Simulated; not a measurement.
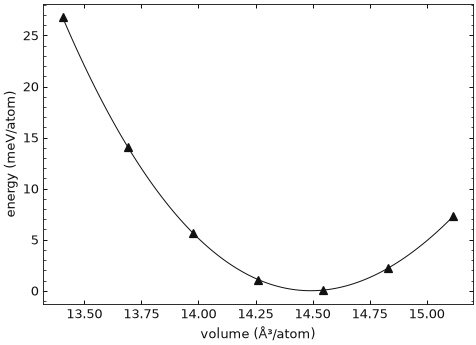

The picture above shows the energy against volume for BeS, space group F-43m (No. 216).

Structure:
```
CELL_PARAMETERS angstrom
0.00000 2.42500 2.42500
2.42500 0.00000 2.42500
2.42500 2.42500 0.00000
ATOMIC_POSITIONS crystal
S 0.75000 0.75000 0.75000
Be 0.00000 0.00000 0.00000
```

Method: plane-wave DFT, no spin polarisation; energies at scaled volumes of the given cell, shape and fractions fixed, counted from the fit's minimum, third-order Birch-Murnaghan fit. Level: PBE.

k mesh 9×9×9; occupations Fermi–Dirac; smearing width 0.05 eV; potentials built-in PAW; wave cutoff 420 eV; density cutoff 1680 eV.

This calculation gives: equilibrium volume 14.49 Å³/atom and bulk modulus 92.9 GPa.

Now Be is replaced by Cd on all its sites, which gives CdS in the same structure. The second calculation uses k mesh 8×8×8. What happens?

The equilibrium volume rises from 14.49 to 26.02 Å³/atom (+80 %) and the bulk modulus falls from 92.9 to 53.4 GPa (−43 %).

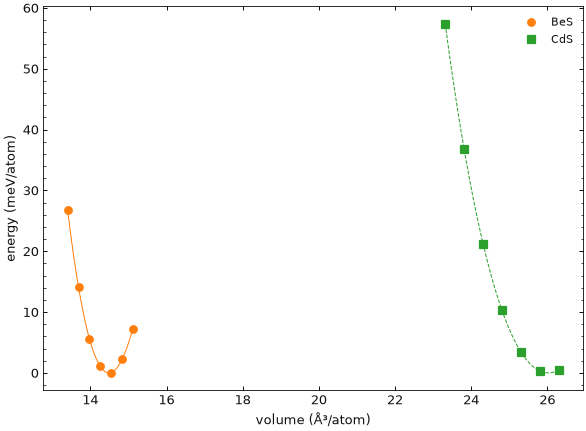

The two results together.

V0 and the bulk modulus come from third-order Birch–Murnaghan fits.

Time and hardware: two timed runs behind this (PBE equation of state; inputs of 2 atoms) took 13 s of wall time each, on one thread of Intel Xeon at 2.3 GHz. The hosts were shared, so the times are rough. The program was a development build.
